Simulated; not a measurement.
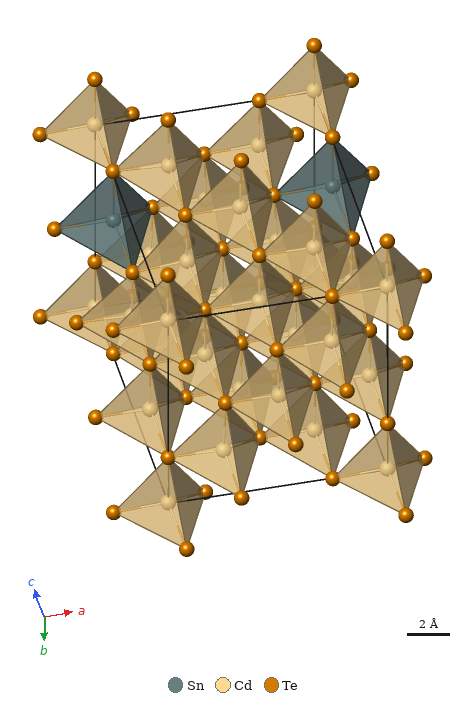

Fig. 1: The input geometry (polyhedral view of the cell of the calculation, seen at an oblique angle; polyhedra are completed across the faces of the cell). An atom can appear more than once, as a periodic image.

**Cd15SnTe16: single-point calculation**

- system: Cd15SnTe16 (defect cell, 32 atoms in the cell)
- method: DFT, PBE, plane waves, PAW, no spin polarisation

The structure derives from a Materials Project entry.

Input file
```yaml
crystal:
  lattice:
    - [-6.6192623106, 6.6192623106, 6.6192623106]
    - [6.6192623106, -6.6192623106, 6.6192623106]
    - [6.6192623106, 6.6192623106, -6.6192623106]
  atoms:
    - { symbol: Sn, position: [0.0, 0.25, 0.75] }
    - { symbol: Cd, position: [0.0, 0.5032769801, 0.4973748601] }
    - { symbol: Cd, position: [0.0, 0.75, 0.25] }
    - { symbol: Cd, position: [0.2532769801, -0.0026251399, 0.75] }
    - { symbol: Cd, position: [0.0, -0.0026251399, 0.0032769801] }
    - { symbol: Cd, position: [0.2532769801, 0.25, 0.4973748601] }
    - { symbol: Cd, position: [0.2526251399, 0.5026251399, 0.2559021201] }
    - { symbol: Cd, position: [0.5, 0.75, 0.75] }
    - { symbol: Cd, position: [0.2526251399, 0.7559021201, 0.0026251399] }
    - { symbol: Cd, position: [0.4940978799, -0.0032769801, 0.4967230199] }
    - { symbol: Cd, position: [0.5, 0.25, 0.25] }
    - { symbol: Cd, position: [0.7473748601, 0.5032769801, 0.75] }
    - { symbol: Cd, position: [0.5059021201, 0.5026251399, 0.0026251399] }
    - { symbol: Cd, position: [0.7467230199, 0.7440978799, 0.4967230199] }
    - { symbol: Cd, position: [0.7467230199, -0.0032769801, 0.2440978799] }
    - { symbol: Cd, position: [0.7473748601, 0.25, 0.0032769801] }
    - { symbol: Te, position: [0.2679324452, 0.5179324452, 0.0179324452] }
    - { symbol: Te, position: [0.2507326351, 0.7477977465, 0.75] }
    - { symbol: Te, position: [0.2470651114, -0.0007326351, 0.4992673649] }
    - { symbol: Te, position: [0.4977977465, 0.25, 0.0007326351] }
    - { symbol: Te, position: [0.2507326351, 0.25, 0.2477977465] }
    - { symbol: Te, position: [0.4977977465, 0.5007326351, 0.75] }
    - { symbol: Te, position: [0.5022022535, 0.7522022535, 0.5029348886] }
    - { symbol: Te, position: [0.7492673649, -0.0007326351, -0.0029348886] }
    - { symbol: Te, position: [0.5022022535, 0.0029348886, 0.2522022535] }
    - { symbol: Te, position: [0.7320675548, 0.25, 0.75] }
    - { symbol: Te, position: [0.7492673649, 0.4970651114, 0.4992673649] }
    - { symbol: Te, position: [0.0, 0.7477977465, 0.0007326351] }
    - { symbol: Te, position: [0.7529348886, 0.7522022535, 0.2522022535] }
    - { symbol: Te, position: [0.0, -0.0179324452, 0.75] }
    - { symbol: Te, position: [0.0, 0.25, 0.4820675548] }
    - { symbol: Te, position: [0.0, 0.5007326351, 0.2477977465] }
  host:
    lattice:
      - [0.0, 3.3096311553, 3.3096311553]
      - [3.3096311553, 0.0, 3.3096311553]
      - [3.3096311553, 3.3096311553, 0.0]
    atoms:
      - { symbol: Cd, position: [0.0, 0.0, 0.0] }
      - { symbol: Te, position: [0.25, 0.25, 0.25] }
basis:
  ecutwfc: 420
  xc_grid: 2
kpoints:
  mp_grid: { grid: [1, 1, 1], shift: [0.5, 0.5, 0.5] }
hamiltonian:
  xc: pbe
scf:
  occupations: { method: fermi_dirac, width: 0.2 }
  mixing: { algorithm: broyden, beta: 0.05 }
output:
  forces: true
  eigenvalues: true
```

Machine: 4 threads of Intel Xeon @ 2.50GHz (Skylake/Cascade Lake), 189 GiB of memory available, shared host.

Launch command:
```bash
dft run input.yaml --threads 4 --pin off --max-ram 10240MiB --backend cpu --events-out ev --progress --plain --runs-dir out
```

Log
```
band count auto-derived: 359 (N_el = 570.0; filled up to band 285; 342 by the electrons, moments and atoms)
Engine: dft, x86_64-unknown-linux-gnu
Pseudopotentials: kind: paw
Pseudopotential: Sn, paw, valence charge 14, recommended cutoff 420 eV (normal), Sn.paw
Pseudopotential: Cd, paw, valence charge 20, recommended cutoff 420 eV (normal), Cd.paw
Pseudopotential: Te, paw, valence charge 16, recommended cutoff 420 eV (normal), Te.paw
Functional definition: PBE
  parameter kappa = 0.804
  parameter beta = 0.06672455060314922
  exchange = pbe_x(kappa = kappa, mu = beta*pi^2/3)
  correlation = pbe_c(beta = beta)
Crystal: 32 atoms, lattice volume = 1160.082 Å³
Basis set: ecut = 420 eV, 22663 PW (Γ), exchange–correlation on 160×160×160 points (8 copies of the dense FFT grid, shifted against one another)
Bands: 359, of which v1, the nominal top of the filled ones, is band 285 counted from 1 (284 counted from 0)
Symmetry: 24 space group operations
Space group: I-43m (ITA 217), of the structure as read, at distance tolerance 1.1e-4 Å
k-points: 1
Non-local potential: Sn, projectors of the file, l = 0: 2, l = 1: 2, l = 2: 2, l = 3: 2
Non-local potential: Cd, projectors of the file, l = 0: 3, l = 1: 2, l = 2: 2, l = 3: 1
Non-local potential: Te, projectors of the file, l = 0: 2, l = 1: 2, l = 2: 2, l = 3: 2
PAW form: soft (Blöchl's): semilocal exchange-correlation on the pseudo side does not see the compensation charge
PAW one-centre angular grid: Sn, 590 points (default); XC on 64 Gauss nodes
PAW one-centre angular grid: Cd, 590 points (default); XC on 64 Gauss nodes
PAW one-centre angular grid: Te, 590 points (default); XC on 64 Gauss nodes
Initial density: superposition of atomic densities (neutral atoms: chi_scale 0, normalization atom), corrected by the library's trained network
Initial wavefunctions: pseudopotential atomic-orbital guess
Functional: x = pbe(κ = 0.804, μ = 0.2195149727645171), c = pbe(β = 0.06672455060314922)
SCF iter   1: F=—  HF=-241534.126949 eV  |F-HF|=—  |Δ(HF+E_count)|=         —  Δρ=1.31e-3  dr2=7.32e-2  ethr=1.77e-3  ⟨swp⟩=11.0  Hψ=1605  notcnv=0  defer=1
preconditioner: auto → Resta (q_TF=auto, 2.424 Å⁻¹)  ε∞=3.6  [insulator: Δε(μ)=1.484 eV  Ē_g=11.375 eV  σ=0.200 eV  W_gap=0.95  n_scr=320 (ndim 8)  ℏωp=18.2 eV  f_vac=0.203  D(μ)=0.87/eV (n_scr^D=0)  ε∞_Penn≈3.6]
SCF iter   2: F=—  HF=-241534.134942 eV  |F-HF|=—  |Δ(HF+E_count)|=   7.99e-3  Δρ=1.35e-3  dr2=7.30e-2  ethr=1.28e-5  ⟨swp⟩=2.0  Hψ=553  notcnv=0  defer=1  κ⁻¹=1.0e0(r=1)
SCF iter   3: F=—  HF=-241534.133910 eV  |F-HF|=—  |Δ(HF+E_count)|=   1.03e-3  Δρ=1.32e-3  dr2=6.86e-2  ethr=1.28e-5  ⟨swp⟩=1.0  Hψ=354  notcnv=0  defer=1  κ⁻¹=2.4e-2(r=2)
SCF iter   4: F=—  HF=-241534.119342 eV  |F-HF|=—  |Δ(HF+E_count)|=   1.46e-2  Δρ=4.27e-4  dr2=4.64e-3  ethr=1.20e-5  ⟨swp⟩=2.0  Hψ=487  notcnv=0  defer=1  κ⁻¹=5.5e-6(r=3)
SCF iter   5: F=—  HF=-241534.119349 eV  |F-HF|=—  |Δ(HF+E_count)|=   6.86e-6  Δρ=3.92e-4  dr2=3.92e-3  ethr=8.14e-7  ⟨swp⟩=1.0  Hψ=354  notcnv=0  defer=1  κ⁻¹=5.3e-6(r=4)
SCF iter   6: F=—  HF=-241534.119873 eV  |F-HF|=—  |Δ(HF+E_count)|=   5.24e-4  Δρ=1.82e-4  dr2=4.67e-4  ethr=6.88e-7  ⟨swp⟩=2.0  Hψ=569  notcnv=0  defer=1  κ⁻¹=5.3e-6(r=5)
SCF iter   7: F=—  HF=-241534.119971 eV  |F-HF|=—  |Δ(HF+E_count)|=   9.82e-5  Δρ=1.76e-4  dr2=4.32e-4  ethr=8.19e-8  ⟨swp⟩=1.0  Hψ=354  notcnv=0  defer=1  κ⁻¹=5.3e-6(r=6)
SCF iter   8: F=—  HF=-241534.120206 eV  |F-HF|=—  |Δ(HF+E_count)|=   2.35e-4  Δρ=7.01e-5  dr2=5.17e-5  ethr=7.57e-8  ⟨swp⟩=2.0  Hψ=589  notcnv=0  defer=1  κ⁻¹=5.1e-7(r=7)
SCF iter   9: F=—  HF=-241534.120878 eV  |F-HF|=—  |Δ(HF+E_count)|=   6.72e-4  Δρ=5.86e-5  dr2=3.35e-5  ethr=9.07e-9  ⟨swp⟩=2.0  Hψ=499  notcnv=0  defer=1  κ⁻¹=4.5e-7(r=8)
SCF iter  10: F=—  HF=-241534.120919 eV  |F-HF|=—  |Δ(HF+E_count)|=   4.13e-5  Δρ=2.51e-5  dr2=5.97e-6  ethr=5.88e-9  ⟨swp⟩=2.0  Hψ=589  notcnv=0  defer=1  κ⁻¹=5.8e-8(r=8)
SCF iter  11: F=—  HF=-241534.120921 eV  |F-HF|=—  |Δ(HF+E_count)|=   1.61e-6  Δρ=2.26e-5  dr2=4.48e-6  ethr=1.05e-9  ⟨swp⟩=2.0  Hψ=499  notcnv=0  defer=1  κ⁻¹=4.9e-8(r=8)
SCF iter  12: F=—  HF=-241534.120923 eV  |F-HF|=—  |Δ(HF+E_count)|=   2.77e-6  Δρ=6.66e-6  dr2=4.81e-7  ethr=7.86e-10  ⟨swp⟩=2.0  Hψ=569  notcnv=0  defer=1  κ⁻¹=9.4e-8(r=8)
SCF iter  13: F=—  HF=-241534.120924 eV  |F-HF|=—  |Δ(HF+E_count)|=   2.82e-7  Δρ=6.02e-6  dr2=3.82e-7  ethr=8.44e-11  ⟨swp⟩=2.0  Hψ=402  notcnv=0  defer=1  κ⁻¹=7.9e-8(r=8)
SCF iter  14: F=-241534.120924 eV  HF=-241534.120924 eV  |F-HF|=3.98e-8  |Δ(HF+E_count)|=   4.26e-7  Δρ=2.40e-6  dr2=6.45e-8  ethr=1.75e-11  ⟨swp⟩=13.0  Hψ=1744  notcnv=0
SCF 1 converged in 14 iterations: F = -241534.120924 eV  dr2 = 6.45e-8
  greatest PAW one-centre occupation: 1.000 electrons in one spin orbital (limit 2), on the Cd atom at site 2 (counted from 0), in its partial waves of l = 0
```

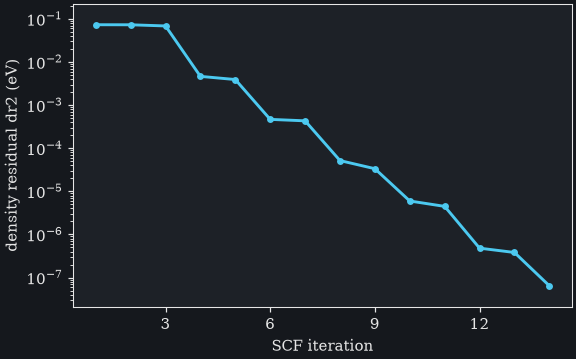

Fig. 2: Convergence of the self-consistent field: density residual dr2 against the SCF iteration. The residual falls at every step.

```
SCF converged after 14 iterations
Stability not checked: this state was not tested for a lower state beside it, because the mixer in use, unlike msr1, does not test its closes by its own steps (another_mixer; see scf.mixing.algorithm and scf.lower_state_search)
Free energy (F): -241534.120924 eV
Harris-Foulkes:  -241534.120924 eV  (|F-HF|=3.98e-8)
Internal energy: -241533.928097 eV  (E = F + TS)
E sigma→0 (E₀):  -241534.024510 eV
Entropy (-TS):   -0.192828 eV (-6.026 meV/atom)
Fermi energy:    7.495644 eV
--- Per-component energies (eV) ---
  E_band       = -12632.643196
  E_kinetic    = 10637.566146
  E_local      = -86650.024087  (includes V_loc(G=0)·N_el)
  E_nonlocal   = -4494.305896
  E_hartree    = 43746.355382
  E_xc         = -5016.311796
  E_vxc        = -5077.835702  (∫ρ·V_xc dr)
  E_paw        = -139984.513608  (= ΣΔE_a)
  E_vpaw       = -14540.750051  (= ΣTr[D̂ρ^β])
  E_aug_tail   = -0.002589  (compensation charges beyond the density's cutoff)
  E_ewald      = -59772.691649
  E_smearing   = -0.192828  (= −TS)
  E_closure    = -0.000000  (closes the sum)
  Σ components = -241534.120924   (vs F -241534.120924, Δ=0.00e0)
--- Forces (eV/Å), atoms counted from 1 ---
  atom   1  Sn     0.00000000     0.00000000     0.00000000
  atom   2  Cd     0.03278775    -0.01046279     0.01046279
  atom   3  Cd    -0.00000000     0.00000000     0.00000000
  atom   4  Cd    -0.01046279     0.01046279     0.03278775
  atom   5  Cd     0.03278775     0.01046279    -0.01046279
  atom   6  Cd    -0.01046279     0.03278775     0.01046279
  atom   7  Cd     0.01046279     0.01046279    -0.03278775
  atom   8  Cd    -0.00000000     0.00000000     0.00000000
  atom   9  Cd     0.01046279    -0.03278775     0.01046279
  atom  10  Cd    -0.03278775    -0.01046279    -0.01046279
  atom  11  Cd    -0.00000000     0.00000000    -0.00000000
  atom  12  Cd     0.01046279    -0.01046279     0.03278775
  atom  13  Cd    -0.03278775     0.01046279     0.01046279
  atom  14  Cd    -0.01046279    -0.03278775    -0.01046279
  atom  15  Cd    -0.01046279    -0.01046279    -0.03278775
  atom  16  Cd     0.01046279     0.03278775    -0.01046279
  atom  17  Te    -0.03410711    -0.03410711    -0.03410711
  atom  18  Te     0.03177058    -0.03177058    -0.00316348
  atom  19  Te     0.00316348     0.03177058     0.03177058
  atom  20  Te    -0.03177058    -0.00316348     0.03177058
  atom  21  Te     0.03177058    -0.00316348    -0.03177058
  atom  22  Te    -0.03177058     0.03177058    -0.00316348
  atom  23  Te    -0.03177058    -0.03177058     0.00316348
  atom  24  Te     0.03177058     0.03177058     0.00316348
  atom  25  Te    -0.03177058     0.00316348    -0.03177058
  atom  26  Te    -0.03410711     0.03410711     0.03410711
  atom  27  Te     0.03177058     0.00316348     0.03177058
  atom  28  Te    -0.00316348    -0.03177058     0.03177058
  atom  29  Te     0.00316348    -0.03177058    -0.03177058
  atom  30  Te     0.03410711    -0.03410711     0.03410711
  atom  31  Te     0.03410711     0.03410711    -0.03410711
  atom  32  Te    -0.00316348     0.03177058    -0.03177058
  max |Σ_I F_I| component: 1.39e-17 eV/Å
--- Band table (eV) ---
  k-point 0: bands = ["-95.3887", "-95.3887", "-95.3887", "-95.3887", "-95.3887", "-95.3887", "-95.3887", "-95.3887", "-95.3887", "-95.3887", ... 149 levels left out ..., "-3.7581", "-3.7581", "-1.4505", "-1.4505", "-1.4505", "-1.4363", "-1.4363", "-1.4363", "-1.4349", "-1.4349", "-1.4340", "-1.4340", "-1.4340", "-1.4188", "-1.4188", "-1.4188", "-1.4102", "-1.4102", "-1.4102", "-1.3895", "-1.3895", "-1.3895", "-1.3848", "-1.3848", "-1.3763", "-1.3687", "-1.3687", "-1.3687", "-1.3572",
      "-1.3572", "-1.3572", "-1.3547", "-1.3451", "-1.3451", "-1.3451", "-1.3269", "-1.3269", "-1.2950", "-1.2950", "-1.2950", "-1.2929", "-1.2896", "-1.2896", "-1.2766", "-1.2766", "-1.2766", "-1.2718", "-1.2718", "-1.2718", "-1.2672", "-1.2672", "-1.2672", "-1.2630", "-1.2623", "-1.2623", "-1.2623", "-1.2602", "-1.2602", "-1.2394", "-1.2394", "-1.2394", "-1.2026", "-1.1982", "-1.1982", "-1.1963", "-1.1933", "-1.1933", "-0.9836", "-0.9796",
      "-0.9796", "-0.9796", "-0.8090", "-0.8090", "-0.8090", "-0.7570", "-0.7570", "-0.7570", "0.5348", "2.4939", "2.4939", "2.4939", "2.5721", "2.6667", "2.6667", "2.6667", "2.6727", "2.6727", "3.7322", "4.0220", "4.0220", "4.0220", "4.0324", "4.0324", "4.3520", "4.3520", "4.3520", "4.4892", "4.5469", "4.5469", "4.6042", "4.6042", "4.6042", "4.6206", "4.6206", "4.6206", "5.4671", "5.4671", "5.4671", "5.6090",
      "5.6090", "5.6090", "5.6218", "5.6218", "5.6218", "5.6775", "5.6775", "5.6775", "5.8647", "5.8647", "5.8696", "5.8696", "5.8696", "5.9368", "5.9368", "5.9368", "6.8896", "8.3191", "8.3191", "8.3191", "8.8796", "9.2692", "9.2692", "9.2692", "9.4648", "9.4648", "9.4648", "9.5533", "9.5533", "9.9540", "9.9540", "10.0191", "10.1710", "10.6742", "10.6742", "10.6742", "10.7279", "10.7279", "10.7594", "10.7594",
      "10.7594", "11.3870", "11.3870", "11.3870", "11.4130", "11.4130", "11.4130", "11.8032", "11.8032", "11.8032", "11.8081", "11.8081", "11.9471", "11.9471", "11.9471", "12.0930", "12.0930", "12.0930", "12.5383", "12.5383", "12.5383", "12.8098", "12.8098", "12.8960", "12.8960", "12.8960", "12.9066", "12.9066", "12.9066", "12.9829", "13.0314", "13.0314", "13.0314", "13.0778", "13.0778", "13.0778", "13.2183", "13.2183", "13.3784", "13.3784",
      "13.3784", "13.4249", "13.5558", "13.6283", "13.6283", "13.6283", "14.8287", "15.0010", "15.0010", "15.0010", "15.6842"]
```

Summary

- outcome: converged
- electrons treated: 570
- free energy: −241534.1209 eV
- Fermi energy: 7.496 eV
- gap on the k-point mesh: 1.43 eV
- largest force (length of the vector): 0.059 eV/Å
- wall time: 26 s (CPU time 90 s)
- peak memory: 2.2 GiB

Remarks

Settings chosen away from the usual ones: scf.occupations.method set to fermi_dirac (from gaussian); scf.occupations.width set to 0.2 (from 0.01); kpoints.mp_grid.grid set to [1, 1, 1] (from [2, 2, 2]); scf.mixing.algorithm set to broyden; scf.mixing.beta set to 0.05. These settings are looser than, or depart from, a standard set-up, so the numbers are not reference values for this system. So coarse a mesh can miss the band edges, so the true gap of this method can be much smaller, or zero.
